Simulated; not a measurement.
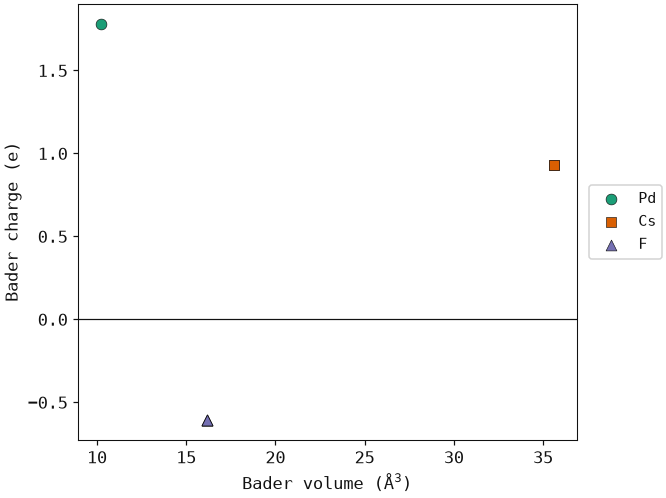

Bader charges of the atoms (positive: electrons lost), against the volumes of their basins.

System: Cs₂PdF₆, space group Fm-3m, 9 atoms in the cell, a database entry, rescaled.

```yaml
crystal:
  lattice:
    - [0.00000, 4.54699, 4.54699]
    - [4.54699, 0.00000, 4.54699]
    - [4.54699, 4.54699, 0.00000]
  atoms:
    - { symbol: F, position: [0.79000, 0.21000, 0.21000] }
    - { symbol: F, position: [0.21000, 0.79000, 0.21000] }
    - { symbol: F, position: [0.21000, 0.79000, 0.79000] }
    - { symbol: F, position: [0.79000, 0.21000, 0.79000] }
    - { symbol: F, position: [0.21000, 0.21000, 0.79000] }
    - { symbol: F, position: [0.79000, 0.79000, 0.21000] }
    - { symbol: Pd, position: [0.00000, 0.00000, 0.00000] }
    - { symbol: Cs, position: [0.25000, 0.25000, 0.25000] }
    - { symbol: Cs, position: [0.75000, 0.75000, 0.75000] }
```

DFT with PBE, PAW plane waves, no spin polarisation, 5×5×5 k mesh, 420 eV cutoff.

### Which way does charge flow, and how much?

The Bader charges are Pd +1.78 e, Cs +0.93 e and F −0.61 e. Summed over the cell, Cs gives up most (1.9 e) and F takes most (3.6 e).

### Which atoms take the most room?

Cs has the largest basins, 35.6 Å³ on average, and Pd the smallest, 10.2 Å³.

The atoms aren't at rest in this cell (largest force 0.6 eV/Å), so the relaxed material can differ.

Cost: the run behind this (9 atoms in its input) needed 61 s on one thread (processor not recorded). The program was a development build.
